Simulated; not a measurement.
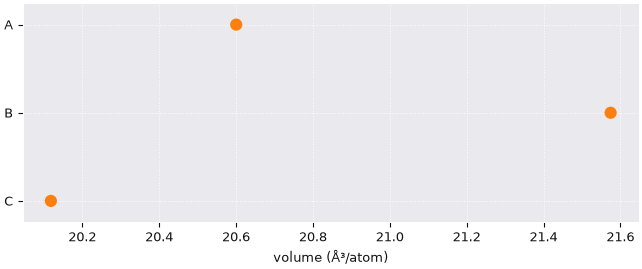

The plot gives the computed volume by functional for CaSi₂, space group P-3m1 (No. 164). The labels are replaced by letters. In alphabetical order the cases are: LDA; PBE; PBE+D3(BJ).

The cell holds 3 atoms.

Computed with an electronic-structure code: volume and cell lengths of one structure relaxed by several density functionals; plane waves with PAW datasets, Γ-centred k mesh. All runs: no spin polarisation.

occupations Gaussian; smearing width 0.1 eV.

The space group named is that of the starting cell.

**Which letter stands for which functional?**

A: PBE+D3(BJ) (20.6 Å³/atom); B: PBE (21.6 Å³/atom); C: LDA (20.1 Å³/atom).

Time and hardware: 3 of the runs behind this (inputs of 3 atoms) needed 39 to 48 s of wall time each, on one thread of Arm Neoverse V1. The hosts were shared with other jobs. The program was a development build.
